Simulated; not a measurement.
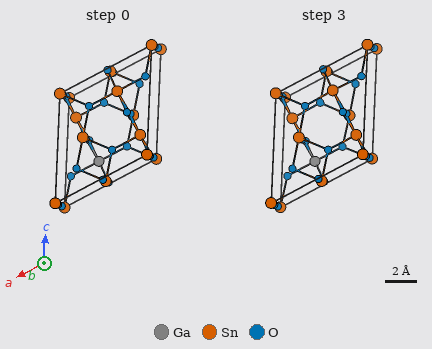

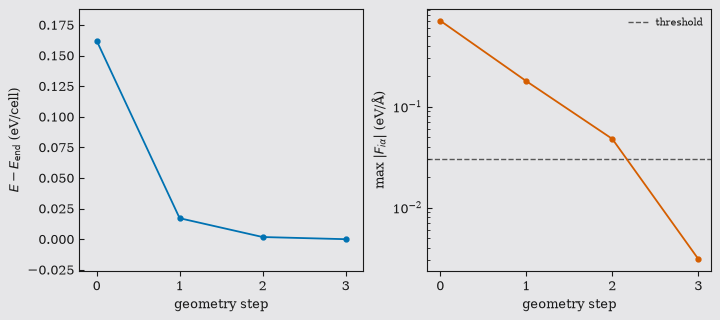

First and last geometry of a relaxation of a defect cell of composition GaSn7O16, with the history of the run. The picture is a ball-and-stick view of the cell of the calculation, seen from a free direction.

All numbers below come from DFT PBEsol, scalar-relativistic, plane waves, PAW.

The input:
```yaml
crystal:
  lattice:
    - [-4.7684401124, 4.7684401124, 0.0]
    - [-4.7684401124, -4.7684401124, 0.0]
    - [4.7684401124, 0.0, 6.4247916922]
  atoms:
    - { symbol: Ga, position: [0.625, 0.125, 0.25], spin: 0.143 }
    - { symbol: Sn, position: [0.875, 0.375, 0.75] }
    - { symbol: Sn, position: [0.125, 0.625, 0.25] }
    - { symbol: Sn, position: [0.375, 0.875, 0.75] }
    - { symbol: Sn, position: [0.5, 0.5, 0.0] }
    - { symbol: Sn, position: [0.75, 0.75, 0.5] }
    - { symbol: Sn, position: [0.0, 0.0, 0.0] }
    - { symbol: Sn, position: [0.25, 0.25, 0.5] }
    - { symbol: O, position: [0.9312544453, 0.125, 0.25], spin: 0.143 }
    - { symbol: O, position: [0.1812544453, 0.375, 0.75] }
    - { symbol: O, position: [0.4312544453, 0.625, 0.25] }
    - { symbol: O, position: [0.6812544453, 0.875, 0.75] }
    - { symbol: O, position: [0.3187455547, 0.125, 0.25], spin: 0.143 }
    - { symbol: O, position: [0.5687455547, 0.375, 0.75] }
    - { symbol: O, position: [0.8187455547, 0.625, 0.25] }
    - { symbol: O, position: [0.0687455547, 0.875, 0.75] }
    - { symbol: O, position: [0.5, 0.1937455547, 0.0], spin: 0.143 }
    - { symbol: O, position: [0.75, 0.4437455547, 0.5], spin: 0.143 }
    - { symbol: O, position: [0.0, 0.6937455547, 0.0] }
    - { symbol: O, position: [0.25, 0.9437455547, 0.5] }
    - { symbol: O, position: [0.5, 0.8062544453, 0.0], spin: 0.143 }
    - { symbol: O, position: [0.75, 0.0562544453, 0.5], spin: 0.143 }
    - { symbol: O, position: [0.0, 0.3062544453, 0.0] }
    - { symbol: O, position: [0.25, 0.5562544453, 0.5] }
  host:
    lattice:
      - [4.7684401124, 0.0, 0.0]
      - [0.0, 4.7684401124, 0.0]
      - [0.0, 0.0, 3.2123958461]
    atoms:
      - { symbol: Sn, position: [0.5, 0.5, 0.5] }
      - { symbol: Sn, position: [0.0, 0.0, 0.0] }
      - { symbol: O, position: [0.1937455547, 0.8062544453, 0.5] }
      - { symbol: O, position: [0.8062544453, 0.1937455547, 0.5] }
      - { symbol: O, position: [0.3062544453, 0.3062544453, 0.0] }
      - { symbol: O, position: [0.6937455547, 0.6937455547, 0.0] }
basis:
  ecutwfc: 420
  xc_grid: 2
kpoints:
  mp_grid: { grid: [3, 3, 3], shift: [0.0, 0.0, 0.0] }
hamiltonian:
  xc: pbesol
scf:
  occupations: { method: gaussian, width: 0.02 }
  lower_state_search: "off"
output:
  forces: true
  stress: false
  eigenvalues: true
  populations: true
  charged_corrections:
    defect_position: [0.625, 0.125, 0.25]
    epsilon: [[13.4816, 0.0, 0.0], [0.0, 13.4816, 0.0], [0.0, 0.0, 10.4263]]
  write_density: true
  write_potential: true
  elf: true
  volumetric_format: npy
magnetization:
  spin_polarized: true
relax:
  adjacent_minimum: "off"
  f_tol: 0.03
  max_steps: 40
```

Launched with:
```bash
dft run input.yaml --threads 8 --pin off --max-ram 16384MiB --backend cpu --events-out ev --progress --plain --runs-dir out
```

What do the curves and the structures tell?

It converged. The largest moves, 0.063 Å, are those of O17, O18, O21 and O22. O21 goes roughly along [1 2 3]. By element the largest moves are O 0.063 Å, Sn 0.056 Å. Ga stays in place. The cell stays as it was. Among the contacts that change: Ga1–O17 2.070 → 2.015 Å, Ga1–O13 2.065 → 2.025 Å, Sn2–O19 2.070 → 2.098 Å, Sn3–O11 2.065 → 2.057 Å. Among the angles between lasting bonds that change: O17–Sn5–O21 180.0° → 176.9°, O9–Sn8–O13 78.3° → 80.8°, Sn7–O9–Sn8 101.7° → 99.2°. Over 3 geometry steps the energy falls by 0.162 eV per cell of the calculation. The largest force component goes from 0.71 to 0.0031 eV/Å. Cost: 32 s on 8 threads of Arm Neoverse V2, with other jobs on the host, peak memory 1.7 GiB.

| step | E − E(0), meV/atom | largest force component, eV/Å |
| --- | --- | --- |
| 0 | 0.00 | 0.7099 |
| 1 | -6.05 | 0.1790 |
| 2 | -6.69 | 0.0479 |
| 3 | -6.76 | 0.0031 |

Limits of the set-up: the periodic images lie only 6.7 Å apart, so the values are limited by the cell's size.
